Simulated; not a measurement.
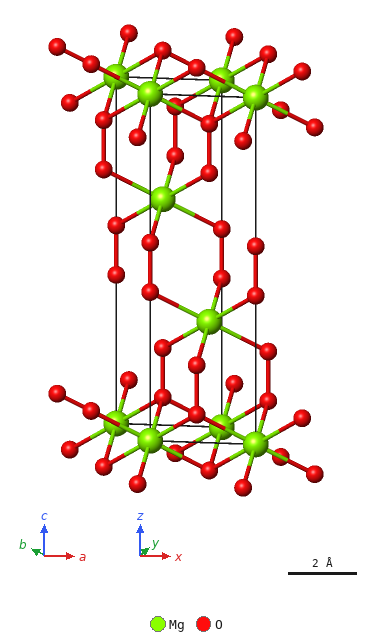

A scan of a crystal of MgO2 (R-3m): the cell is strained equally along x and y and separately along z, with the atoms kept at their fractional coordinates. x, y and z are the Cartesian axes of the input. The picture shows the reference cell. The picture is a ball-and-stick view of the conventional cell (3 times the calculation's cell), repeated 1 × 1 × 1 with one cell outlined, seen slightly off an axis. Lengths and directions refer to the drawn axes.

Method: DFT PBEsol, scalar-relativistic, plane waves, PAW. Set-up: plane-wave cutoff 420 eV; k-point mesh 12 × 12 × 12; occupations gaussian; smearing width 0.05 eV; no spin polarisation. Energies (free energies at the smearing named) are counted from the cell as listed in its source, which wasn't relaxed.

```
Mg O
1.0
     1.60476    0.92651    3.49398
    -1.60476    0.92651    3.49398
     0.00000   -1.85302    3.49398
Mg O
1 2
Direct
  0.00000 0.00000 0.00000
  0.42879 0.42879 0.42879
  0.57121 0.57121 0.57121
```

What energies does the calculation give on a grid with rows −0.080, −0.040, 0.000, 0.040, 0.080 and columns −0.080, −0.040, 0.000, 0.040, 0.080 (strain along x and y; strain along z)?

Rows: strain along x and y; columns: strain along z; values in meV/atom.

|  | −0.080 | −0.040 | 0.000 | 0.040 | 0.080 |
| --- | --- | --- | --- | --- | --- |
| −0.080 | 226.3 | 126.5 | 99.8 | 128.1 | 197.5 |
| −0.040 | 113.8 | 28.0 | 11.8 | 48.1 | 123.5 |
| 0.000 | 85.3 | 9.4 | 0.0 | 40.9 | 119.2 |
| 0.040 | 119.0 | 50.2 | 45.0 | 88.0 | 167.1 |
| 0.080 | 198.4 | 134.6 | 131.9 | 175.5 | 253.8 |

In pairs of (strain along x and y; strain along z): the lowest computed point lies at (0.000, 0.000) (0.0 meV/atom), the highest at (0.080, 0.080) (253.8 meV/atom).  Over the ranges scanned the energy rises by about as much along both axes. The pressure runs from −21.5 GPa at (0.080, 0.080) to 46.6 GPa at (−0.080, −0.080).

As a map, interpolated between the computed points (dots):

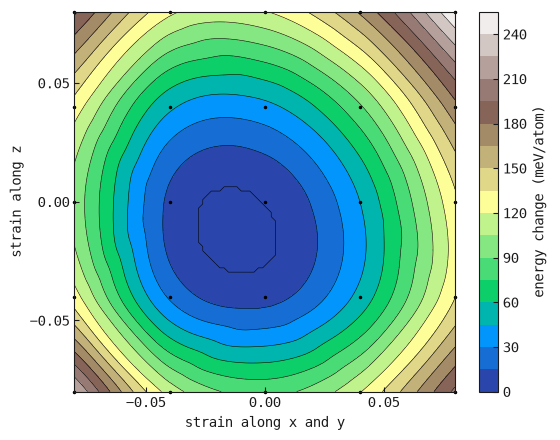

Run times: 25 of the runs behind this (PBEsol single point; inputs of 3 atoms) took 1.9 to 3.6 s of wall time each (median 2.2 s), on one thread of Intel Xeon at 2.7 GHz (where recorded). Launch command of the longest: `dft run input.yaml --threads 1 --pin off --max-ram 2560MiB --backend cpu --events-out ev --progress --plain --runs-dir out`. Some hosts were shared with other jobs. The program was a development build.
